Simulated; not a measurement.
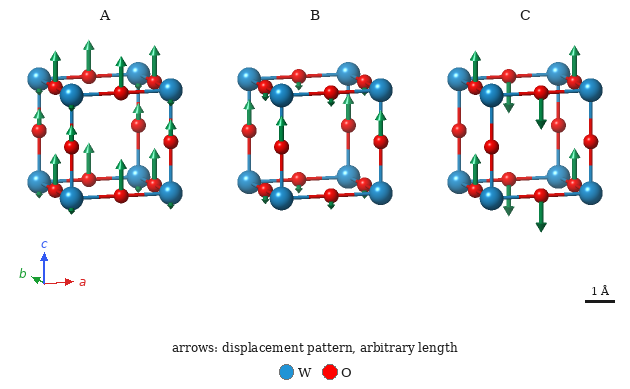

Modes of a crystal of WO3 relaxed at 35 GPa, space group Pm-3m (No. 221), at the zone centre (one member of each degenerate set). The green arrows are the displacements of the atoms (eigenvector over the root of the mass), of arbitrary overall length and sign. A ball-and-stick model of the cell of the calculation, seen slightly off an axis.

Level of theory: DFT PBE, scalar-relativistic, plane waves, PAW.

Frequencies are those without the non-analytic (LO–TO) term.

Q: Give the symmetry species and the selection rules of each.

A: A is T₁u, infrared-active by symmetry (247i cm⁻¹). B is T₁u, infrared-active by symmetry (753 cm⁻¹). C is T₂u, silent by symmetry (neither infrared- nor Raman-active) (7i cm⁻¹). The crystal has a centre of inversion, so no mode is both.

The PBE phonon run behind this needed 1.9 min of wall time on one thread of Intel Xeon Platinum 8259CL (Skylake/Cascade Lake), with a peak memory of 0.96 GiB. The host was shared, so the time is rough. The program was a development build.
